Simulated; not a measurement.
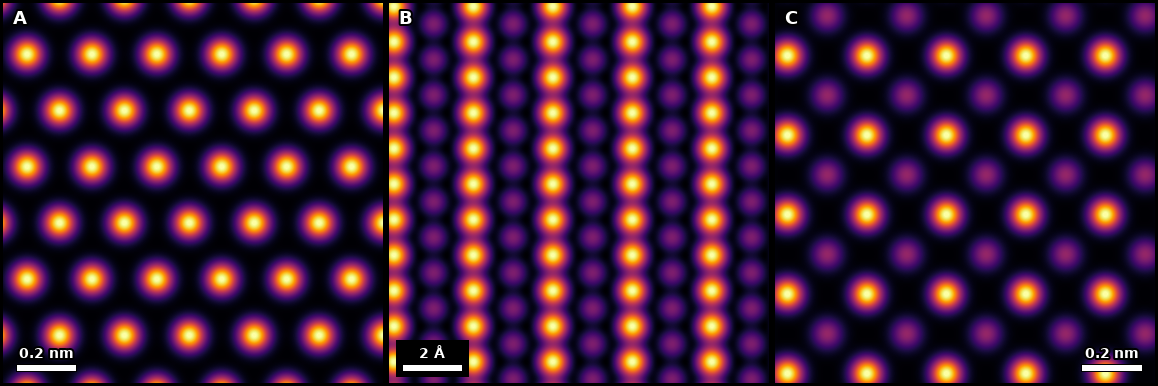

Three views of GaP (F-43m, No. 216) along different zone axes. Simulation: incoherent imaging, intensity Z^1.6 per atom, probe width 0.78 Å, thin sample. The display is stretched by a gamma of 0.8; percentages refer to the linear signal. Model: a calculation's input that goes back to an entry of the Crystallography Open Database (an earlier step may have relaxed or displaced it).

```yaml
crystal:
  lattice:
    - [5.43849, 0.00000, 0.00000]
    - [0.00000, 5.43849, 0.00000]
    - [0.00000, 0.00000, 5.43849]
  atoms:
    - { symbol: Ga, position: [0.00000, 0.00000, 0.00000] }
    - { symbol: P, position: [0.25000, 0.25000, 0.25000] }
    - { symbol: Ga, position: [0.00000, 0.50000, 0.50000] }
    - { symbol: P, position: [0.25000, 0.75000, 0.75000] }
    - { symbol: Ga, position: [0.50000, 0.00000, 0.50000] }
    - { symbol: P, position: [0.75000, 0.25000, 0.75000] }
    - { symbol: Ga, position: [0.50000, 0.50000, 0.00000] }
    - { symbol: P, position: [0.75000, 0.75000, 0.25000] }
```

> Match the panels to the zone axes [001], [111] and [210].

A is [111]: projected cell 2.22 × 2.22 Å, 120°, plane group p6mm. B is [210]: projected cell 1.22 × 2.72 Å, 90°, plane group p2mm. C is [001]: projected cell 2.72 × 2.72 Å, 90°, plane group p4mm.

Time and hardware: the PBEsol single point behind this (2 atoms in its input) took 6.1 s (wall time) on 4 threads (processor not recorded). The program was a development build.
